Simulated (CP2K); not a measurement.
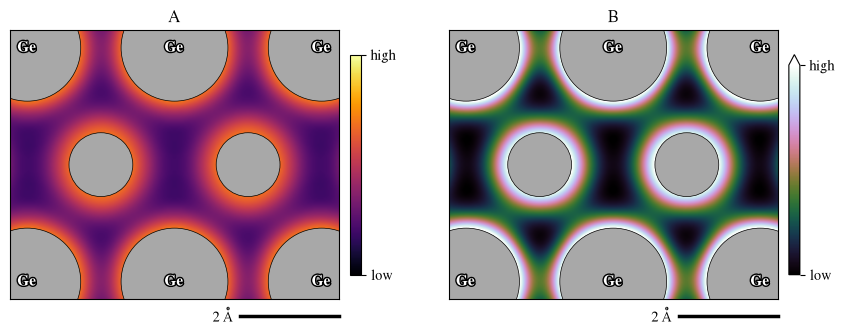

Ge: 2 fields on the (010) plane of the conventional cell, with unlabelled colour scales. Grey discs cover the atomic cores.

Space group Cmcm; a cell that goes back to a database of computed crystals (as listed there, or changed since), not necessarily the ambient phase.

Method: CP2K 2026.2, Kohn-Sham DFT of a periodic cell, LDA, GTH-PADE with UZH-TZVP basis.

Question: The panels show electron localisation function and valence pseudo-density in some order. Assign them.

Answer: Panel A: electron localisation function. Panel B: valence pseudo-density. From the grid: Ge–Ge (2.98 Å): the density is about 0.19 e/Å³ at the midpoint; the ELF is about 0.35 at the midpoint.

The LDA single point behind this (2 atoms in its input) needed 13 s of wall time on one thread of AMD EPYC 9R45 (Zen 5). The command was `OMP_NUM_THREADS=1 cp2k.psmp -i ge_scf.inp -o ge_scf.out`. The host was shared with other jobs.
